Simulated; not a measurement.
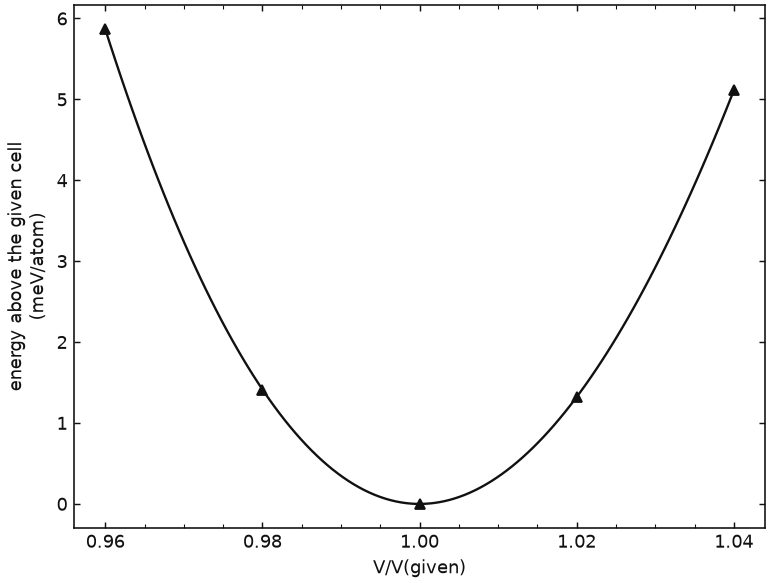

The plot gives the computed energy above the given cell against V/V(given) for Mg₂Ge, space group Fm-3m (No. 225).

Starting cell:
```xyz
3
Lattice="0.0000 3.2108 3.2108 3.2108 0.0000 3.2108 3.2108 3.2108 0.0000" Properties=species:S:1:pos:R:3 pbc="T T T"
Mg    1.6054    1.6054    1.6054
Mg    4.8162    4.8162    4.8162
Ge    0.0000    0.0000    0.0000
```

Method: plane-wave density functional theory, PAW datasets, Gaussian smearing 0.05 eV: equation of state, the given cell scaled in volume with shape and atoms relaxed at each volume (as far as symmetry leaves them free); third-order Birch-Murnaghan fit. Level: PBE, no spin polarisation.

PAW set soft_2; wave cutoff 420 eV; k mesh 10×10×10.

V(given) is 22.07 Å³/atom.

From this curve and the settings, what does the calculation give for the pressure and gap on the k mesh at the same points?

The pressure falls from 2.205 GPa at V/V(given) 0.96 to −1.793 GPa at 1.04, and changes sign near 1.00. The gap on the k mesh stays open and runs from 0.129 eV at V/V(given) 0.96 to 0.199 eV at 1.04.

| V/V(given) | pressure (GPa) | gap on the k mesh (eV) |
| --- | --- | --- |
| 0.96 | 2.205 | 0.129 |
| 0.98 | 1.045 | 0.148 |
| 1.00 | −0.001 | 0.166 |
| 1.02 | −0.943 | 0.183 |
| 1.04 | −1.793 | 0.199 |

Timing: 5 of the runs behind this (PBE single point; inputs of 3 atoms) took 1.3 to 15 s of wall time each (median 1.3 s), on 2 threads of Arm Neoverse V2. Launch command: `dft run input.yaml --threads 2 --pin off --max-ram 2662MiB --backend cpu --events-out ev --progress --plain --runs-dir out`. The hosts were shared, so the times are rough. The program was a development build.
